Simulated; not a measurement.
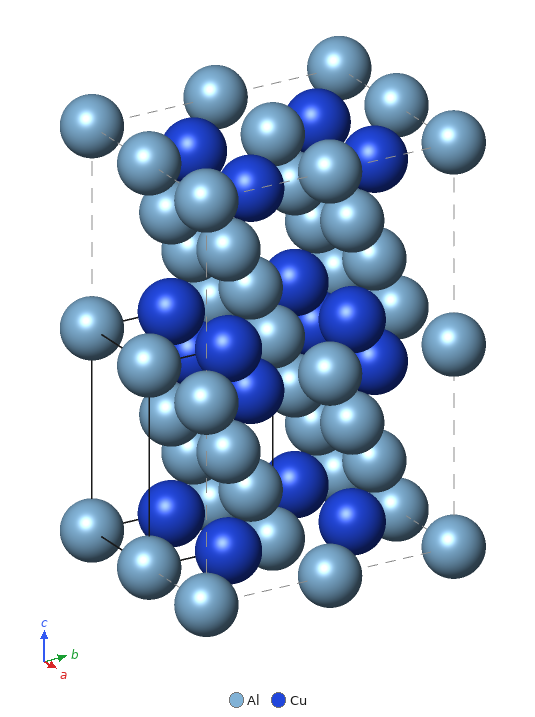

Drawn in the spheres-only manner and seen slightly off an axis. The solid frame is a single conventional unit cell within a 2×2×2 block.

Al3Cu2, space group P-3m1 (No. 164), a = 4.10 Å, b = 4.10 Å, c = 4.58 Å, α = 90.00°, β = 90.00°, γ = 120.00°.

Run with DFT PBEsol, scalar-relativistic, plane waves, PAW and these settings: wavefunction cutoff 420 eV, a 12×12×10 mesh of k-points, Gaussian smearing of 0.15 eV, no spin polarisation.

**Is the electronic structure metallic or gapped?**

No gap: in this calculation bands cross the Fermi level.

**Would the cell expand or shrink if it could?**

The computed pressure is 13.4 GPa (compressed: it would expand). The stress isn't hydrostatic: its largest component is 29.7 GPa in size.

Starting structure: a structure listed in the Materials Project. The cell was then strained or its atoms displaced on purpose. It was the input of a calculation with the program.

At this level of theory the run's own cell isn't at rest (compressed, at 13 GPa), so its distances can differ from those at equilibrium, the more so the softer the solid.

The PBEsol single point behind this (5 atoms in its input) took 17 s on 2 threads of AMD EPYC (Zen 3), with a peak memory of 0.53 GiB. The command was `dft run input.yaml --threads 2 --pin off --max-ram 5120MiB --backend cpu --events-out ev --progress --plain --runs-dir out`. The host was shared with other jobs. The program was a development build.
